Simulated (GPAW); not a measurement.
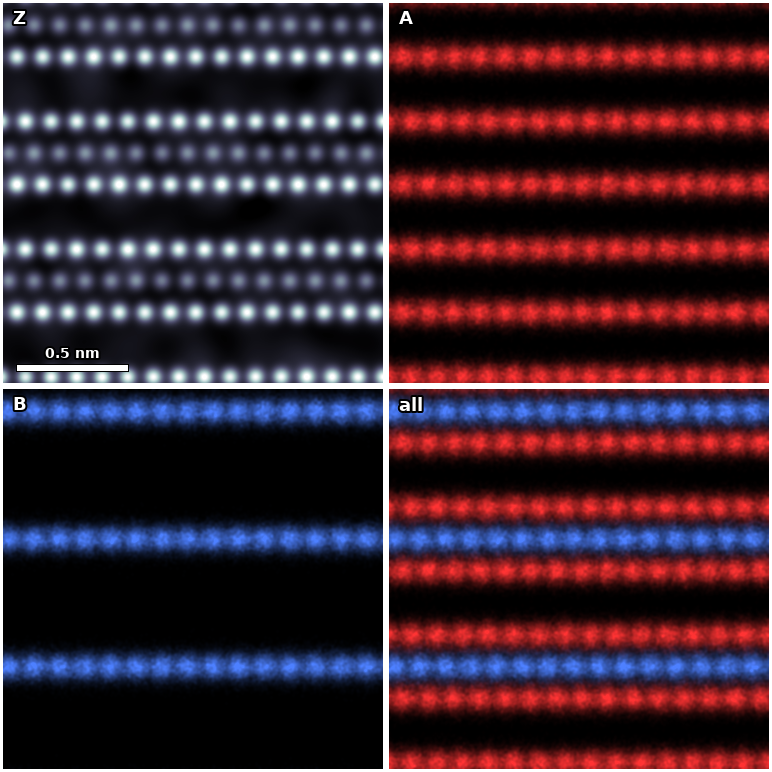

CrSe2 (P-3m1, No. 164) along [310]. Panel Z: Simulation: incoherent imaging, intensity Z^1.8 per atom, probe width 0.66 Å, thin sample. The probe carries 15 % of its weight in a tail 2.5 times as wide. The speckle of an amorphous layer was added. The other panels are simulated element maps (the number of atoms of one element along the beam, blurred by 0.9 Å, with counting noise; each on its own scale, no channelling); the last overlays them. Structure used: a cell listed in the Materials Project, as set up for an electronic-structure calculation.

```cif
data_structure
_symmetry_space_group_name_H-M 'P 1'
_symmetry_Int_Tables_number 1
_cell_length_a 3.5281
_cell_length_b 3.5281
_cell_length_c 5.7730
_cell_angle_alpha 90.000
_cell_angle_beta 90.000
_cell_angle_gamma 120.000
_cell_volume 62.23
loop_
_atom_site_label
_atom_site_type_symbol
_atom_site_fract_x
_atom_site_fract_y
_atom_site_fract_z
_atom_site_occupancy
Se1 Se 0.33333 0.66667 0.24715 1
Se2 Se 0.66667 0.33333 0.75285 1
Cr1 Cr 0.00000 0.00000 0.00000 1
```

**Which element does each lettered map show?**

A: Se, B: Cr. The projected cell (1.15 × 5.77 Å, 90°) holds 3 columns: 2 of Se and 1 of Cr. No column is shared by two of the mapped elements.

Timing: the PBE single point behind this (3 atoms in its input) took 68 s on one thread of Arm Neoverse V2. The host was shared, so the time is rough.
